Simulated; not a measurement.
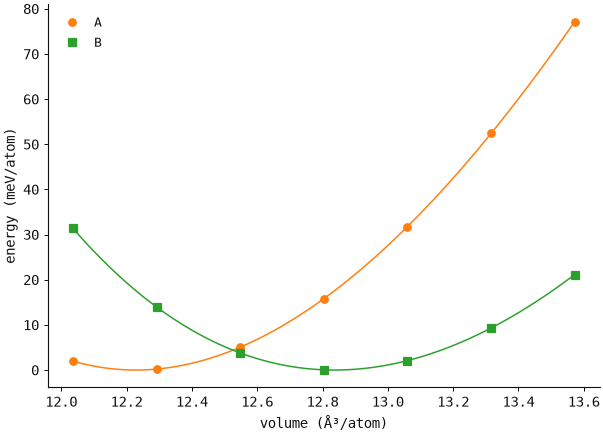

The figure compares two calculations of the energy against volume, each curve from its own zero. The first is for CoSi₂, space group Fm-3m (No. 225).

The cell holds 3 atoms.

Computed with an electronic-structure code: plane-wave DFT, collinear spins; energies at scaled volumes of the given cell, shape and fractions fixed, counted from the fit's minimum, third-order Birch-Murnaghan fit. Level: LDA, collinear spin.

k mesh 9×9×9; occupations Fermi–Dirac; smearing width 0.05 eV; potentials built-in PAW; wave cutoff 420 eV; density cutoff 1680 eV.

In the second, the level changes from LDA to PBE.

**Which of A and B is the second calculation, and what did the change do?**

B. The equilibrium volume rises from 12.23 to 12.84 Å³/atom (+5.0 %) and the bulk modulus falls from 203 to 178 GPa (−12 %). As usual, the local density approximation binds more tightly than this gradient-corrected functional.

V0 and the bulk modulus come from third-order Birch–Murnaghan fits.

Cost: 16 timed runs behind this (inputs of 3 atoms) took 2.2 to 19 s of wall time each (median 2.6 s), on 2 threads of AMD EPYC 7R43 (Zen 3). Of these: PBE single point (7 runs), 2.2 to 2.7 s each; LDA equation of state, 19 s. Each time covers all that its run computed. The hosts were shared, and the program was a development build.
